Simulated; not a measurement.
```xyz
6
Lattice="0.0000 2.2742 -2.2742 2.2742 0.0000 2.2742 4.5485 -4.5485 -4.5485" Properties=species:S:1:pos:R:3 pbc="T T T"
Ga    4.5485   -2.2743   -2.2742
Ga    2.2742    0.0000   -2.2742
Ga    0.0000    0.0000    0.0000
N     3.4619   -3.4619   -3.4619
N     3.4619   -1.1876   -1.1876
N     1.1876    1.0866   -1.1877
```

Space group R3m; a structure from a database of computed crystals, not necessarily the ambient phase; changed on purpose from its base cell (all N atoms moved +0.087 Å, as atom 2 towards its neighbour atom 1 (Ga) at 1.970 A); not relaxed (largest force 1.2 eV/Å).

Computed with DFT PBE, scalar-relativistic, plane waves, PAW.

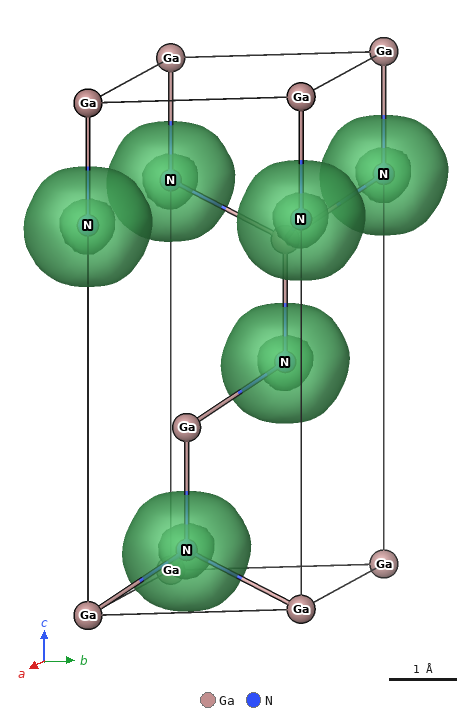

GaN. Isosurface of the electron localisation function at 0.65 (green), seen at an oblique angle. Core shells and regions of very low density are left out. Sticks mark near contacts.

Q: What do the ELF domains correspond to?

A: At this value the surface marks out three regions wrapped around N (the valence shell of each), counted in one cell of 6 atoms. Any copies at cell faces, edges or corners count once.

Values along some short contacts:
Ga–N (1.88 Å): the ELF peaks at about 0.85 in the valence shell of N, 0.6 Å from its nucleus, and is about 0.50 at the midpoint. Ga–N (2.00 Å): the ELF peaks at about 0.85 in the valence shell of N, 0.7 Å from its nucleus, and is about 0.45 at the midpoint.

Q: Metal or insulator at this level of theory?

A: It is gapped, with a Kohn–Sham gap of 1.4 eV at the computed k-points, an upper bound to the gap of this method.

Run time: the PBE single point behind this (2 atoms in its input) took 2.3 s of wall time on one thread of Intel Xeon 6975P-C (Granite Rapids), with a peak memory of 0.4 GiB. The command was `dft run input.yaml --threads 1 --pin off --max-ram 2560MiB --backend cpu --events-out ev --progress --plain --runs-dir out`. The host was shared, so the time is rough. The program was a development build.
